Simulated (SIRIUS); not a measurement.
# TaS$_{2}$: 7 runs along one coordinate

System: TaS$_{2}$ (P-3m1, 3 atoms in the cell).
Method: Kohn-Sham DFT of a periodic cell, PBEsol, dojo-sr-pbesol-0.4.1-standard, no spin polarisation (SIRIUS 7.12.0).

The 7 runs differ only in the geometry, by an even scaling of the cell at fixed fractional positions. The structure derives from an entry of the Crystallography Open Database.

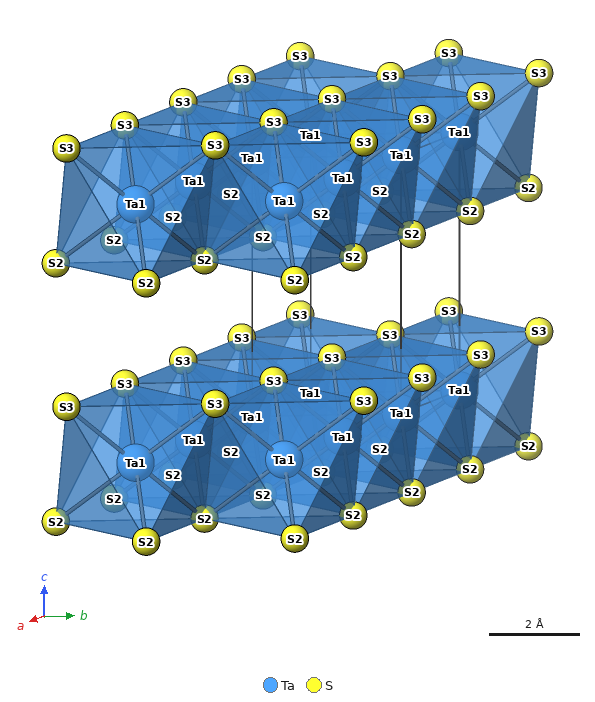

Figure 1. The structure of run 4 (polyhedral view of the cell of the calculation, repeated 3 × 1 × 1, seen slightly off an axis; polyhedra are completed across the faces of the cell; atoms are numbered from 1 in the order of the input).

## Input of run 4
```
{
  "control": {
    "processing_unit": "cpu",
    "verbosity": 2,
    "num_bands_to_print": 20,
    "print_forces": true,
    "print_stress": true
  },
  "parameters": {
    "electronic_structure_method": "pseudopotential",
    "xc_functionals": ["XC_GGA_X_PBE_SOL", "XC_GGA_C_PBE_SOL"],
    "gk_cutoff": 7.7,
    "pw_cutoff": 15.4,
    "ngridk": [9, 9, 5],
    "shiftk": [0, 0, 0],
    "smearing": "fermi_dirac",
    "smearing_width": 0.0018374661,
    "num_bands": 20,
    "num_mag_dims": 0,
    "num_dft_iter": 100,
    "energy_tol": 1e-08,
    "density_tol": 1e-06
  },
  "iterative_solver": {
    "type": "davidson",
    "min_tolerance": 1e-10
  },
  "mixer": {
    "type": "anderson",
    "beta": 0.7,
    "max_history": 8
  },
  "settings": {
    "tol_ne": 1e-10,
    "pseudo_grid_cutoff": 6.5
  },
  "unit_cell": {
    "lattice_vectors": [
      [6.330582517496, 0.0, 0.0],
      [-3.165291258748, 5.482445280947, 0.0],
      [0.0, 0.0, 11.073795090307]
    ],
    "atom_coordinate_units": "lattice",
    "atom_types": ["Ta", "S"],
    "atom_files": {
      "Ta": "Ta.json",
      "S": "S.json"
    },
    "atoms": {
      "Ta": [
        [0.0, 0.0, 0.0]
      ],
      "S": [
        [0.6666666667, 0.3333333333, 0.75],
        [0.3333333333, 0.6666666667, 0.25]
      ]
    }
  }
}
```

Command:
```bash
upf_to_json Ta.upf
upf_to_json S.upf
OMP_NUM_THREADS=1 sirius.scf --input=sirius.json --output=out.json --task=0
```

Run 3 differs from it as follows:
```diff
-      [6.330582517496, 0.0, 0.0],
-      [-3.165291258748, 5.482445280947, 0.0],
-      [0.0, 0.0, 11.073795090307]
+      [6.288094106362, 0.0, 0.0],
+      [-3.144047053086, 5.445649237583, 0.0],
+      [0.0, 0.0, 10.999472078489]
```

## Results, with one run withheld

```tsv
run	volume per atom (Å³)	free energy per atom, from the lowest run given (meV)	pressure (GPa)
1	17.845	73.08	14.76
2	18.225	42.71	10.92
3	18.605	?	?
4	18.984	7.14	4.30
5	19.364	0.36	1.45
6	19.744	0.00	−1.12
7	20.123	5.44	−3.44
```

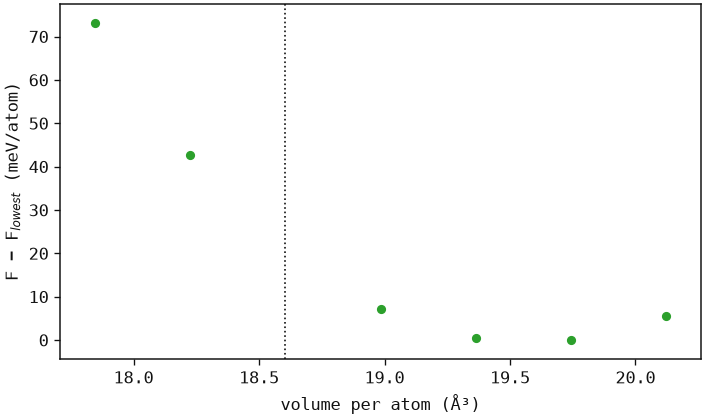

Figure 2. Free energy per atom of the runs given; the dotted line marks run 3.

What should run 3 give?

A cubic polynomial in V^(−2/3) (the Birch–Murnaghan form), fitted to the 6 runs given, misses them by at most 0.01 meV per atom. With x = V^(−2/3) − 0.14035 Å⁻², it reads F = 6.2435 + 5123.7 x + 9.6001e+05 x² + 2.359e+05 x³ (meV per atom). At run 3 it gives 20.99 meV per atom, and the run itself gives 21.00. The slope of the fit gives a pressure −dF/dV of 7.45 GPa there, and the run prints 7.44 GPa. The fit has its minimum at 19.575 Å³ per atom, where V d²F/dV² gives 132 GPa. Cell shape and fractional positions are held, so this is the stiffness under even scaling; the relaxed bulk modulus wasn't computed and can be far lower in a crystal of layers, chains or molecules like this one.

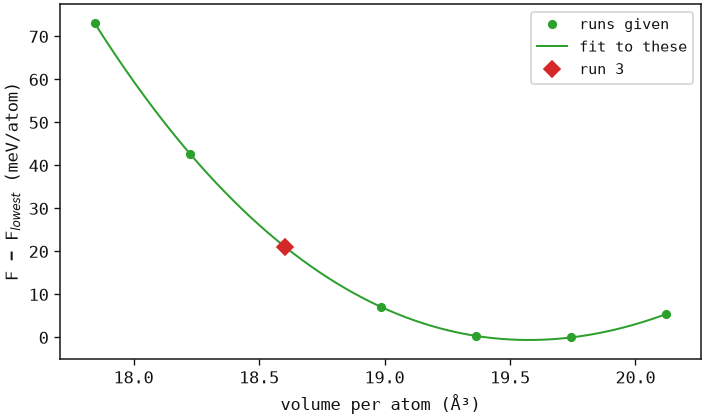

Figure 3. The fit and the withheld run.

## Some lines of the output (run 3)
```
[...]
[find] Free energy (E-TS)             :     -87.23259265 (Ha),    -174.46518530 (Ry)
[find] Efermi                         :       0.39787441
[find] Total energy                   :     -87.23204860 (Ha),    -174.46409720 (Ry)
[find] Free energy (E-TS)             :     -87.23259267 (Ha),    -174.46518533 (Ry)
[find] Efermi                         :       0.39787591
[find] Total energy                   :     -87.23204860 (Ha),    -174.46409721 (Ry)
[find] Free energy (E-TS)             :     -87.23259267 (Ha),    -174.46518535 (Ry)
[find] Efermi                         :       0.39787582
[find] Total energy                   :     -87.23204862 (Ha),    -174.46409723 (Ry)
[find] Efermi                         :       0.39787701
[find] Total energy                   :     -87.23204861 (Ha),    -174.46409722 (Ry)
[find] Free energy (E-TS)             :     -87.23259268 (Ha),    -174.46518535 (Ry)
[find] Efermi                         :       0.39787633
[find] Efermi                         :       0.39787669
```

Notes: Spin–orbit coupling is left out, which matters for Ta. The cell holds an odd number of electrons but the run has no spin polarisation, so it comes out as a metal.

Cost: 7 timed runs behind this (PBEsol single point; inputs of 3 atoms) took 88 s to 2 min of wall time each (median 1.7 min), on one thread of Intel Xeon Platinum 8259CL (Skylake/Cascade Lake). The hosts were shared with other jobs, which can slow a run.
